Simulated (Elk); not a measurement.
# A series of single points on Sn

System: Sn (1 atom in the cell).
Method: Kohn-Sham DFT of a periodic cell, LDA, APW+lo converged, no spin polarisation (Elk 11.2.3 (patched build)).

The 7 runs differ only in the geometry, by an even scaling of the cell at fixed fractional positions. The structure derives from a Materials Project entry.

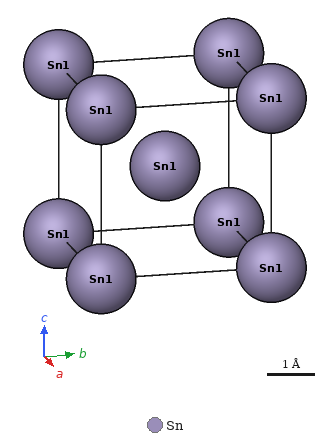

Figure 1. The structure of run 4 (spheres-only view of the cell 2 times as large as that of the calculation, set on its symmetry axes, seen slightly off an axis; atoms are numbered from 1 in the order of the input). An atom can appear more than once, as a periodic image.

**Input file (elk.in) of run 4**
```
tasks
  0

xctype
  3

rgkmax
  10.0

gmaxvr
  20.0

lmaxapw
  10

lmaxo
  8

nrmtscf
  1.5

nxlo
  2

lorbcnd
  .true.

nempty
  8

epspot
  1e-06

epsengy
  1e-05

maxscl
  120

stype
  3

swidth
  0.001837466

tforce
  .true.

sppath
  './'

avec
  -3.58037303981 3.58037303981 3.58037303981
  3.58037303981 -3.58037303981 3.58037303981
  3.58037303981 3.58037303981 -3.58037303981

atoms
  1
  'Sn.in'
  1
  0.0000000000 0.0000000000 0.0000000000   0.000 0.000 0.000

ngridk
  10 10 10
```

**Species file Sn.in of run 4**
```
 'Sn'                                       : spsymb
 'tin'                                      : spname
  -50.0000                                  : spzn
   216395.0922                              : spmass
  0.282843E-06    2.6000    49.2770    600    : rminsp, rmt, rmaxsp, nrmt
  17                                        : nstsp
   1   0   1   2.00000  T                   : nsp, lsp, ksp, occsp, spcore
   2   0   1   2.00000  T
   2   1   1   2.00000  T
   2   1   2   4.00000  T
   3   0   1   2.00000  T
   3   1   1   2.00000  T
   3   1   2   4.00000  T
   3   2   2   4.00000  T
   3   2   3   6.00000  T
   4   0   1   2.00000  T
   4   1   1   2.00000  F
   4   1   2   4.00000  F
   4   2   2   4.00000  F
   4   2   3   6.00000  F
   5   0   1   2.00000  F
   5   1   1   1.00000  F
   5   1   2   1.00000  F
   1                                        : apword
    0.1500   0  F                           : apwe0, apwdm, apwve
   0                                        : nlx
   5                                        : nlorb
   0   2                                    : lorbl, lorbord
    0.1500   0  F                           : lorbe0, lorbdm, lorbve
    0.1500   1  F
   1   2                                    : lorbl, lorbord
    0.1500   0  F                           : lorbe0, lorbdm, lorbve
    0.1500   1  F
   2   2                                    : lorbl, lorbord
    0.1500   0  F                           : lorbe0, lorbdm, lorbve
    0.1500   1  F
   1   2                                    : lorbl, lorbord
    0.1500   0  F                           : lorbe0, lorbdm, lorbve
   -3.1993   0  T
   2   2                                    : lorbl, lorbord
    0.1500   0  F                           : lorbe0, lorbdm, lorbve
   -0.9327   0  T
```

Command:
```bash
OMP_NUM_THREADS=2 elk
```

Run 2 differs from it as follows:
```diff
-  -3.58037303981 3.58037303981 3.58037303981
-  3.58037303981 -3.58037303981 3.58037303981
-  3.58037303981 3.58037303981 -3.58037303981
+  -3.53198368862 3.53198368862 3.53198368862
+  3.53198368862 -3.53198368862 3.53198368862
+  3.53198368862 3.53198368862 -3.53198368862
```

**Results, with one run withheld**

| run | volume per atom (Å³) | free energy per atom, from the lowest run given (meV) |
| --- | --- | --- |
| 1 | 25.573 | 0.00 |
| 2 | 26.117 | ? |
| 3 | 26.661 | 10.77 |
| 4 | 27.205 | 20.94 |
| 5 | 27.749 | 33.64 |
| 6 | 28.293 | 48.81 |
| 7 | 28.837 | 66.12 |

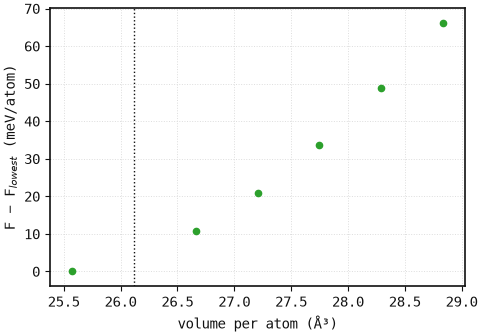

Figure 2. Free energy per atom of the runs given; the dotted line marks run 2.

Fit the runs given and predict run 2.

A cubic polynomial in V^(−2/3) (the Birch–Murnaghan form), fitted to the 6 runs given, misses them by at most 0.05 meV per atom. With x = V^(−2/3) − 0.11016 Å⁻², it reads F = 24.054 − 8342.5 x + 7.0317e+05 x² + 1.0611e+06 x³ (meV per atom). At run 2 it gives 3.71 meV per atom, and the run itself gives 3.67. The fit has no minimum inside this range.

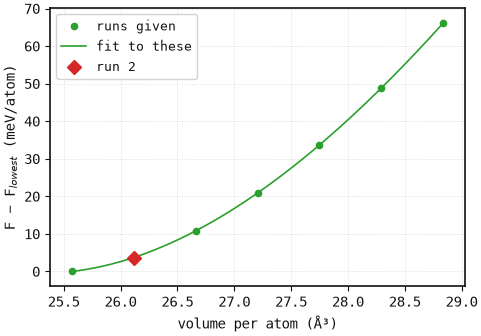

Figure 3. The fit and the withheld run.

**End of the output (run 2)**
```
[...]
 electron-nuclear            :     -13736.289821811
 Hartree                     :      1868.7911668901
 Madelung                    :     -7505.6583020177
 xc potential                :     -212.14420163510
 exchange                    :     -155.18269281389
 correlation                 :     -4.7888171000510
 electron entropic           :    -0.25308522849090E-03
 total energy                :     -6173.7698924012



Charges :
 core                        :    30.00000000
 valence                     :    20.00000000
 interstitial                :    1.901146441
 muffin-tins (core leakage)
  species : 1 (Sn)
   atom 1                    :    48.09885356     (  0.6669603989E-04)
 total in muffin-tins        :    48.09885356
 total calculated charge     :    49.99994973
 total charge                :    50.00000000
 error                       :   0.5026944028E-04

┌──────────────────────────────┐
│ Self-consistent loop stopped │
└──────────────────────────────┘

Wrote STATE.OUT

Forces :
 species :    1 (Sn)
  atom :    1
   Hellmann-Feynman          :     0.00000000   -0.00000000   -0.00000000
   IBS                       :    -0.00000000    0.00000000    0.00000000
   total force               :     0.00000000    0.00000000    0.00000000
   total magnitude           :     0.00000000
```

Timing: 7 timed runs behind this (LDA equation of state) took 12 to 13 s of wall time each (median 12 s), on 2 threads of Arm Neoverse V2. The hosts were shared with other jobs.
